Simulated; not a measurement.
A periodic structure is given below.

```cif
data_structure
_symmetry_space_group_name_H-M 'P 1'
_symmetry_Int_Tables_number 1
_cell_length_a 6.0506
_cell_length_b 6.0506
_cell_length_c 11.3332
_cell_angle_alpha 90.000
_cell_angle_beta 90.000
_cell_angle_gamma 90.000
_cell_volume 414.91
loop_
_atom_site_label
_atom_site_type_symbol
_atom_site_fract_x
_atom_site_fract_y
_atom_site_fract_z
_atom_site_occupancy
K1 K 0.50000 0.50000 0.25000 1
K2 K 0.00000 0.00000 0.25000 1
Au1 Au 0.50000 0.00000 0.00000 1
Au2 Au 0.00000 0.50000 0.00000 1
F1 F 0.33924 0.83924 0.11945 1
F2 F 0.83924 0.33924 0.38055 1
F3 F 0.16076 0.66076 0.38055 1
F4 F 0.33924 0.16076 0.38055 1
F5 F 0.66076 0.16076 0.11945 1
F6 F 0.83924 0.66076 0.11945 1
F7 F 0.16076 0.33924 0.11945 1
F8 F 0.66076 0.83924 0.38055 1
K3 K 0.00000 0.00000 0.75000 1
K4 K 0.50000 0.50000 0.75000 1
Au3 Au 0.00000 0.50000 0.50000 1
Au4 Au 0.50000 0.00000 0.50000 1
F9 F 0.83924 0.33924 0.61945 1
F10 F 0.33924 0.83924 0.88055 1
F11 F 0.66076 0.16076 0.88055 1
F12 F 0.83924 0.66076 0.88055 1
F13 F 0.16076 0.66076 0.61945 1
F14 F 0.33924 0.16076 0.61945 1
F15 F 0.66076 0.83924 0.61945 1
F16 F 0.16076 0.33924 0.88055 1
```

### Before looking at a picture, describe the arrangement of atoms.

Formula: KAuF$_{4}$. The structure has I4/mcm (No. 140) symmetry and a body-centred tetragonal lattice. In the cell are 4 K, 4 Au, 16 F, which makes 4 formula units. K is linked to eight F at 2.71 Å. Au is linked to four F in a square planar arrangement at 1.93 Å. F is linked to two K and one Au (2.71 Å to K, 1.93 Å to Au). With all bonds counted the structure is a three-dimensional framework. Leaving out the bonds to K, what remains is separate AuF4 groups.

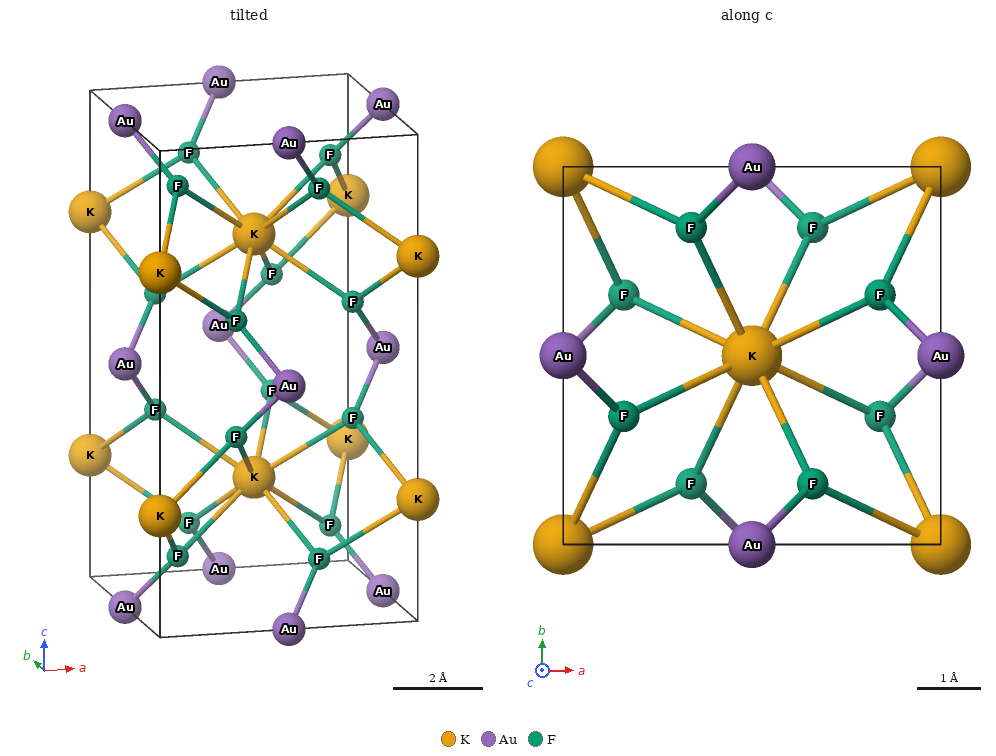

Shown here is a ball-and-stick view of the crystal, taken slightly off an axis and along the c axis. One conventional unit cell is framed, with atoms on its boundary repeated.

The structure comes from a structure listed in the Materials Project. The final geometry of a relaxation with the program, DFT, PBEsol, plane waves, PAW is shown.

Run time: the PBEsol relaxation behind this (12 atoms in its input) took 34 s of wall time on one NVIDIA H100 GPU, with 2 threads of AMD EPYC 7R13 (Zen 3). The host was shared, and the program was a development build.
